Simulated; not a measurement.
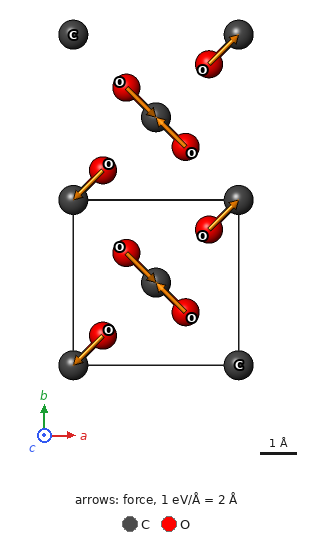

Starting geometry of a crystal of CO₂ (built on the database structure type) with the computed forces as orange arrows. The picture is a ball-and-stick view of the cell of the calculation, repeated 1 × 2 × 1 with one cell outlined, seen along the c axis.

These are results of DFT, r2SCAN+rVV10, plane waves, PAW, not measurements.

The input:
```yaml
crystal:
  lattice:
    - [4.6044439811, 0.0, 0.0]
    - [0.0, 4.6044439811, 0.0]
    - [0.0, 0.0, 4.7653511245]
  atoms:
    - { symbol: C, position: [0.5, 0.5, 0.5] }
    - { symbol: C, position: [0.0, 0.0, 0.0] }
    - { symbol: O, position: [0.3207763079, 0.6792236921, 0.5] }
    - { symbol: O, position: [0.6792236921, 0.3207763079, 0.5] }
    - { symbol: O, position: [0.1792236921, 0.1792236921, 0.0] }
    - { symbol: O, position: [0.8207763079, 0.8207763079, 0.0] }
kpoints:
  mp_grid: { grid: [6, 6, 6] }
hamiltonian:
  xc: r2scan
  dispersion: rvv10
scf:
  occupations: { method: fermi_dirac, width: 0.03 }
relax:
  f_tol: 0.01
  cell: {}
  max_steps: 120
output:
  write_density: true
  write_potential: true
  elf: true
  volumetric_format: npy
```

Run as
```bash
dft run input.yaml --threads 2 --pin off --max-ram 2211MiB --backend cpu --events-out ev --progress --plain --runs-dir out
```

**Is this structure relaxed? If not, where do the atoms go?**

It isn't relaxed: the largest force vector, on O atoms, is 0.60 eV/Å. Measured relative to the changing cell, the final displacements run against the starting forces (cosine between the two patterns −1.00). The largest moves relative to the cell, 0.098 Å, are those of O3, O4, O5 and O6. O5 goes along [1 1 0]. C stays in place. Cell: a = b 4.604 → 4.192 Å (−9.0 %), c 4.765 → 4.605 Å (−3.4 %). Volume −19.9 %. Near-neighbour distances that change, for instance: C1–O3 1.167 → 1.160 Å. The space group stays P4_2/mnm (No. 136). The energy falls by 16.2 meV per atom in 8 accepted moves (10 points after the start). The largest force component goes from 0.42 to under 0.0001 eV/Å. Pressure: −2.52 GPa at the start and 0.00 GPa at the end. At 2 points the geometry stayed and the basis and grid were re-selected for the new cell (energy shift of 1.9 meV per atom at most each time).

The r2SCAN+rVV10 relaxation behind this (6 atoms in its input) took 70 s (wall time) on 2 threads of Intel Xeon Platinum 8488C (Sapphire Rapids), with a peak memory of 0.77 GiB. The host was shared, so the time is rough. The program was a development build.
